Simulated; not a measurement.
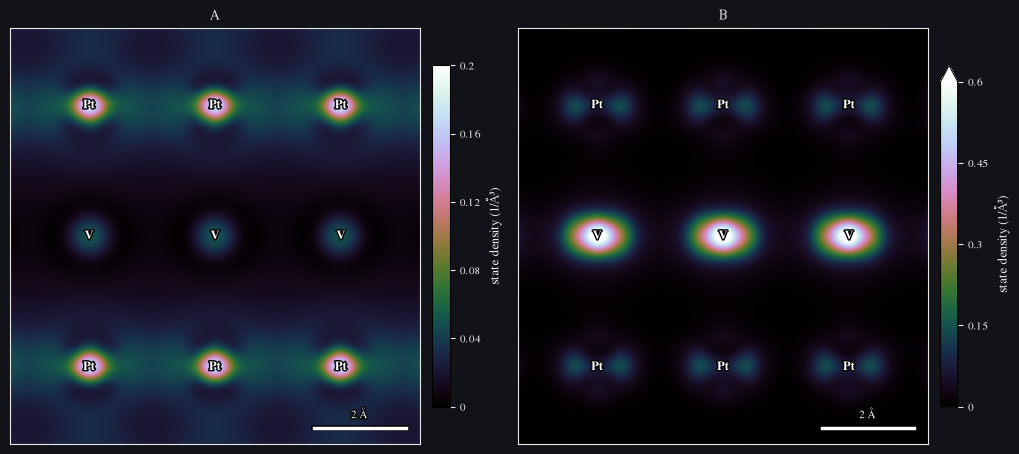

VPt$_{2}$: densities of the states in two energy windows, on the (010) plane of the conventional cell.

Space group Immm; not relaxed (largest force 0.4 eV/Å); the calculation finds a residual pressure of about 6 GPa at this fixed cell; spin-polarised. Spin-orbit coupling, left out here, splits and shifts the levels of such heavy elements, by tenths of an eV up to several eV.

The calculation used DFT PBE, scalar-relativistic, plane waves, PAW.

In a PAW calculation such maps are meaningful between the atoms, not at the nuclei.

The windows, about the Fermi level, are −9.7 to −6.5 eV and −0.25 to +0.25 eV. Which panel shows which?

Answer. Panel A: −9.7 to −6.5 eV, the lower third of the occupied valence band, mainly Pt 6s (45 %), Pt 5d (35 %) and V 4s (10 %).
Panel B: −0.25 to +0.25 eV, the states at the Fermi level, mainly V 3d (65 %) and Pt 5d (30 %).
The characters are Löwdin shares on a minimal set of atomic orbitals.

Cost of the run: 2.7 min on 2 threads of Arm Neoverse N1, with other jobs on the host, peak memory 1.6 GiB.
